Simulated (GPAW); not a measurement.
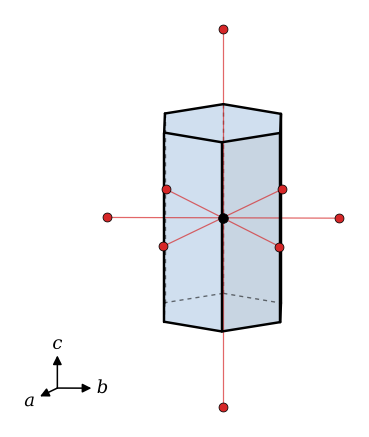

Crystal: EuZn2P2, a cell listed in the Materials Project, as set up for an electronic-structure calculation. The Wigner–Seitz cell of the crystal's lattice, with lines to the lattice points that define its faces. Symmetry computed with spglib at a tolerance of 0.002 Å; standard conventional cell.

a = 4.064 Å, b = 4.064 Å, c = 6.911 Å, α = 90.00°, β = 90.00°, γ = 120.00°; space group No. 164, P-3m1.

**What is the cell's combinatorial type?**

A hexagonal prism: 8 faces (6 with 4 edges, 2 with 6 edges), 18 edges, 12 vertices. Its volume is that of the primitive cell, 98.9 Å³.

**Which lattice vectors do the faces bisect?**

```tsv
example	length (Å)	faces	edges of each	area (Å²)
a + b	4.06	6	4	16.2
c	6.91	2	6	14.3
```

Timing: the PBE single point behind this (5 atoms in its input) took 5.6 min on one thread of Intel Xeon Platinum 8488C (Sapphire Rapids). The host was shared with other jobs.
